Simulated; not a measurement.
## Two runs on CdO

System: CdO (Fm-3m, 2 atoms in the cell).
Method of run 1: Kohn-Sham DFT of a periodic cell, RPBE with D3(BJ), built-in PAW, no spin polarisation.

The structure derives from an entry of the Crystallography Open Database. Text and figures count atoms from 1; the logs count them from 0 in places.

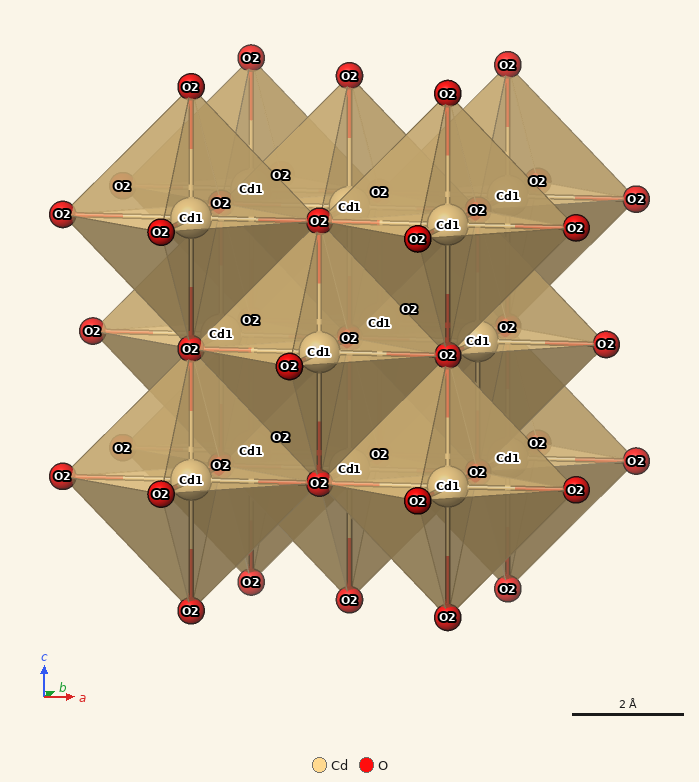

The structure as given in the input (polyhedral view of the cell 4 times as large as that of the calculation, set on its symmetry axes, seen slightly off an axis; polyhedra are completed across the faces of the cell; atoms are numbered from 1 in the order of the input).

The input, run 1:
```yaml
crystal:
  lattice:
    - [0.0, 2.3955803263, 2.3955803263]
    - [2.3955803263, 0.0, 2.3955803263]
    - [2.3955803263, 2.3955803263, 0.0]
  atoms:
    - { symbol: Cd, position: [0.0, 0.0, 0.0] }
    - { symbol: O, position: [0.5, 0.5, 0.5] }
hamiltonian:
  xc: rpbe
  pseudopotentials: { kind: paw }
  dispersion: d3bj
kpoints:
  mp_grid: { grid: [10, 10, 10] }
scf:
  occupations: { method: fermi_dirac, width: 0.05 }
output:
  forces: true
  stress: true
  eigenvalues: true
  write_density: true
  write_potential: true
  elf: true
  volumetric_format: npy
```

Launched with:
```bash
dft run input.yaml --threads 2 --pin off --max-ram 5120MiB --backend cpu --events-out ev --progress --plain --runs-dir out
```

Hardware: 2 threads of Arm Neoverse V1, 24 GiB of memory available, shared host.

Output, shortened to warnings, some set-up lines, iterations and results (run 1):
```
Basis set: ecut = 420 eV, 537 PW (Γ), exchange–correlation on 48×48×48 points (8 copies of the dense FFT grid, shifted against one another)
Symmetry: 48 space group operations
k-points: 47 of 1000
Initial density: superposition of atomic densities (neutral atoms: chi_scale 0, normalization atom), corrected by the library's trained network
[...]
SCF iter   1: F=—  HF=-8833.685250 eV  |F-HF|=—  |Δ(HF+E_count)|=         —  Δρ=6.28e-3  dr2=9.03e-3  ethr=1.77e-3  ⟨swp⟩=5.3  Hψ=3603  notcnv=0
SCF iter   2: F=—  HF=-8833.683431 eV  |F-HF|=—  |Δ(HF+E_count)|=   1.82e-3  Δρ=2.21e-3  dr2=1.33e-3  ethr=3.47e-5  ⟨swp⟩=2.1  Hψ=1719  notcnv=0
SCF iter   3: F=—  HF=-8833.683230 eV  |F-HF|=—  |Δ(HF+E_count)|=   2.01e-4  Δρ=9.48e-4  dr2=2.30e-4  ethr=5.10e-6  ⟨swp⟩=2.0  Hψ=1157  notcnv=0
SCF iter   4: F=—  HF=-8833.683198 eV  |F-HF|=—  |Δ(HF+E_count)|=   3.20e-5  Δρ=8.81e-5  dr2=1.04e-6  ethr=8.84e-7  ⟨swp⟩=1.8  Hψ=865  notcnv=0
SCF iter   5: F=—  HF=-8833.683183 eV  |F-HF|=—  |Δ(HF+E_count)|=   1.49e-5  Δρ=1.45e-5  dr2=3.37e-8  ethr=3.99e-9  ⟨swp⟩=2.0  Hψ=1197  notcnv=0
SCF iter   6: F=-8833.683183 eV  HF=-8833.683183 eV  |F-HF|=2.89e-10  |Δ(HF+E_count)|=   4.30e-8  Δρ=1.71e-6  dr2=3.14e-10  ethr=1.30e-10  ⟨swp⟩=4.1  Hψ=4035  notcnv=0
SCF 1 converged in 6 iterations: F = -8833.683183 eV  dr2 = 3.14e-10
SCF converged after 6 iterations
Free energy (F): -8833.683183 eV
Harris-Foulkes:  -8833.683183 eV  (|F-HF|=2.89e-10)
Internal energy: -8833.682630 eV  (E = F + TS)
E sigma→0 (E₀):  -8833.682907 eV
Entropy (-TS):   -0.000553 eV (-0.276 meV/atom)
Fermi energy:    11.895856 eV
--- Per-component energies (eV) ---
  E_band       = -375.047839
  E_kinetic    = 678.794180
  E_local      = -3140.926096  (includes V_loc(G=0)·N_el)
  E_nonlocal   = 81.876807
  E_hartree    = 1449.071404
  E_xc         = -250.454410
  E_vxc        = -314.943977  (∫ρ·V_xc dr)
  E_paw        = -4252.660676  (= ΣΔE_a)
  E_vpaw       = -577.994751  (= ΣTr[D̂ρ^β])
  E_aug_tail   = 0.002364  (compensation charges beyond the density's cutoff)
  E_ewald      = -3396.975790
  E_disp       = -2.277333  (pairwise vdW)
  E_core_change = -0.133081  (= ΣΔE_core)
  E_smearing   = -0.000553  (= −TS)
  E_closure    = 0.000000  (closes the sum)
  Σ components = -8833.683183   (vs F -8833.683183, Δ=0.00e0)
--- Forces (eV/Å), atoms counted from 1 ---
  atom   1  Cd    -0.00000000     0.00000000    -0.00000000
  atom   2  O      0.00000000    -0.00000000     0.00000000
  max |Σ_I F_I| component: 1.26e-29 eV/Å
--- Stress (GPa, compression-positive) ---
      -16.701846       0.000000      -0.000000
        0.000000     -16.701846      -0.000000
        0.000000      -0.000000     -16.701846
  P = ⅓ Tr σ = -16.7018 GPa (-167.018 kbar)
```

The input of run 2 differs as follows (lines with − go, lines with + come):
```diff
-  xc: rpbe
+  xc: { exchange: rpw86, correlation: pbe }
-  dispersion: d3bj
```

How does run 2 compare with run 1?

The total energies belong to different models, so their difference says nothing on which is more stable or more accurate. The pressure goes from −16.70 to 2.97 GPa. The functional changes from RPBE to one typed by its parts (see the changed lines). The number of SCF iterations is the same.

Output, shortened to warnings, some set-up lines, iterations and results (run 2):
```
Basis set: ecut = 420 eV, 537 PW (Γ), exchange–correlation on 48×48×48 points (8 copies of the dense FFT grid, shifted against one another)
Symmetry: 48 space group operations
k-points: 47 of 1000
Initial density: superposition of atomic densities (neutral atoms: chi_scale 0, normalization atom), corrected by the library's trained network
[...]
SCF iter   1: F=—  HF=-8874.391078 eV  |F-HF|=—  |Δ(HF+E_count)|=         —  Δρ=1.74e-2  dr2=6.43e-2  ethr=1.77e-3  ⟨swp⟩=5.1  Hψ=3602  notcnv=0
SCF iter   2: F=—  HF=-8874.377204 eV  |F-HF|=—  |Δ(HF+E_count)|=   1.39e-2  Δρ=4.84e-3  dr2=5.98e-3  ethr=2.47e-4  ⟨swp⟩=2.0  Hψ=1360  notcnv=0
SCF iter   3: F=—  HF=-8874.375949 eV  |F-HF|=—  |Δ(HF+E_count)|=   1.25e-3  Δρ=6.43e-4  dr2=1.13e-4  ethr=2.30e-5  ⟨swp⟩=2.0  Hψ=1256  notcnv=0
SCF iter   4: F=—  HF=-8874.375923 eV  |F-HF|=—  |Δ(HF+E_count)|=   2.59e-5  Δρ=2.74e-4  dr2=1.20e-5  ethr=4.34e-7  ⟨swp⟩=2.3  Hψ=1279  notcnv=0
SCF iter   5: F=—  HF=-8874.376404 eV  |F-HF|=—  |Δ(HF+E_count)|=   4.80e-4  Δρ=4.49e-5  dr2=3.14e-7  ethr=4.63e-8  ⟨swp⟩=2.0  Hψ=1223  notcnv=0
SCF iter   6: F=-8874.376404 eV  HF=-8874.376404 eV  |F-HF|=6.92e-9  |Δ(HF+E_count)|=   2.53e-7  Δρ=5.97e-6  dr2=3.51e-9  ethr=3.85e-10  ⟨swp⟩=8.0  Hψ=4813  notcnv=0
SCF 1 converged in 6 iterations: F = -8874.376404 eV  dr2 = 3.51e-9
SCF converged after 6 iterations
Free energy (F): -8874.376404 eV
Harris-Foulkes:  -8874.376404 eV  (|F-HF|=6.92e-9)
Internal energy: -8874.375849 eV  (E = F + TS)
E sigma→0 (E₀):  -8874.376127 eV
Entropy (-TS):   -0.000555 eV (-0.277 meV/atom)
Fermi energy:    11.798315 eV
--- Per-component energies (eV) ---
  E_band       = -378.158580
  E_kinetic    = 679.612158
  E_local      = -3135.374751  (includes V_loc(G=0)·N_el)
  E_nonlocal   = 77.490515
  E_hartree    = 1446.817585
  E_xc         = -252.572355
  E_vxc        = -316.614584  (∫ρ·V_xc dr)
  E_paw        = -4293.248017  (= ΣΔE_a)
  E_vpaw       = -576.907785  (= ΣTr[D̂ρ^β])
  E_aug_tail   = 0.002382  (compensation charges beyond the density's cutoff)
  E_ewald      = -3396.975790
  E_core_change = -0.127577  (= ΣΔE_core)
  E_smearing   = -0.000555  (= −TS)
  E_closure    = -0.000000  (closes the sum)
  Σ components = -8874.376404   (vs F -8874.376404, Δ=0.00e0)
--- Forces (eV/Å), atoms counted from 1 ---
  atom   1  Cd    -0.00000000     0.00000000    -0.00000000
  atom   2  O      0.00000000    -0.00000000     0.00000000
  max |Σ_I F_I| component: 7.76e-30 eV/Å
--- Stress (GPa, compression-positive) ---
        2.969789      -0.000000      -0.000000
       -0.000000       2.969789      -0.000000
        0.000000      -0.000000       2.969789
  P = ⅓ Tr σ = 2.9698 GPa (29.698 kbar)
```

The two runs side by side:

| quantity | run 1 | run 2 |
| --- | --- | --- |
| outcome | converged | converged |
| free energy per atom (eV) | −4416.8416 | −4437.1882 |
| gap on the mesh (eV) | 0.00 | 0.00 |
| pressure (GPa) | −16.70 | 2.97 |
| largest force (eV/Å) | 0.000 | 0.000 |
| SCF iterations | 6 | 6 |
| irreducible k-points | 47 | 47 |
| plane waves at Γ | 537 | 537 |
| wall time (shared host) | 1.1 s | 1.2 s |

For both runs: Points of doubt noted for this run: forces on files of another functional. For run 1: The cell is under a tension of 16.7 GPa at this level, so it is not at its volume of zero pressure.
